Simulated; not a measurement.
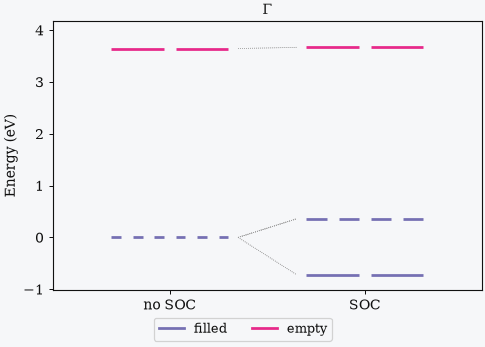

Levels at Γ, each bar one state with spin counted. Zero is the valence top without spin-orbit coupling, and the two sets are aligned on the mean of the six top valence states at Γ.

System: rocksalt NaI, space group Fm-3m, 2 atoms in the primitive cell; cubic a = 6.473 Å. Run without spin-orbit coupling: PBE, all-electron LAPW, 8×8×8 k mesh, Fermi-Dirac smearing of 0.02 eV. Run with it: PBE, all-electron LAPW, 8×8×8 k mesh, Fermi-Dirac smearing of 0.02 eV. Neither carries moments.

> How does spin-orbit coupling split the valence top at Γ?

The threefold valence top at Γ (six states with spin) splits into a fourfold level on top and a twofold one 1.08 eV below it, the split-off level.

> What happens to the direct gaps?

The vertical gap goes from 3.64 to 3.31 eV at Γ. A third of the splitting is 0.36 eV, which accounts for the change at Γ: the fourfold level rises by about that much.

> And the smallest gap over all k points computed?

It narrows from 3.64 eV (valence top at Γ, conduction bottom at Γ) to 3.31 eV.

LDA, GGA and most meta-GGA functionals understate gaps.

Cost: of two timed runs behind this (inputs of 2 atoms), the shorter needed 5.8 s of wall time and the longer 24 s, on one thread of Intel Xeon Platinum 8488C (Sapphire Rapids), where recorded. Some hosts were shared, and the program was a development build.
